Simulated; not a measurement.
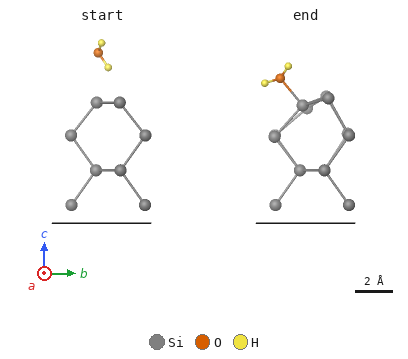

The structure of a slab of composition Si16H2O (cut from the Fd-3m phase) before (left) and after (right) a constrained relaxation, at one scale.

Style: ball-and-stick. Shown: the cell of the calculation, outlined in the plane, without the vacuum (origin shifted), along the a axis.

Case: 1 H2O a cell, tilted, over a bridge Si-Si site. The slab is the (1 1 0) face of Si with H2O on it. 8 atoms are held fixed.

The calculation used DFT PBE+D3(BJ), scalar-relativistic, plane waves, PAW. (plane-wave cutoff 420 eV; k-point mesh 2 × 3 × 1; occupations gaussian; smearing width 0.05 eV; no spin polarisation; dipole correction; atoms relaxed in a fixed cell; force threshold 0.04 eV/Å; at most 100 steps)

Question: What changed between the two?

Answer: The atom that moves furthest is an H atom (3.35 Å at 48° to the normal (−c side)). Largest moves by element: H 3.35 Å, O 2.34 Å, Si 0.46 Å. The cell doesn't change. Some distances before and after: O–Si 2.961 → 1.966 Å, Si–Si 2.298 → 2.373 Å, Si–Si 2.298 → 2.351 Å, Si–Si 2.370 → 2.324 Å. New near contacts form: O–Si (2.96 → 1.97 Å). Among the angles between lasting bonds that change: Si–Si–Si 109.9° → 88.6°, Si–Si–Si 109.9° → 91.8°, Si–Si–Si 109.9° → 123.3°. The energy falls by 1.214 eV per cell of the calculation in 33 accepted moves (35 points after the start). The largest force component left free by the constraints goes from 0.73 to 0.032 eV/Å. The line search rejected the trial steps at points 31, 33 of the run, counted from 0. The run may lie on a higher electronic state than the lowest, so the end point isn't shown to be the ground-state structure. The run took 9.8 min on 2 threads of Arm Neoverse V1 (shared host), peak memory 1.1 GiB.

Limits of the set-up: the periodic images lie only 5.4 Å apart, so the values are limited by the cell's size.
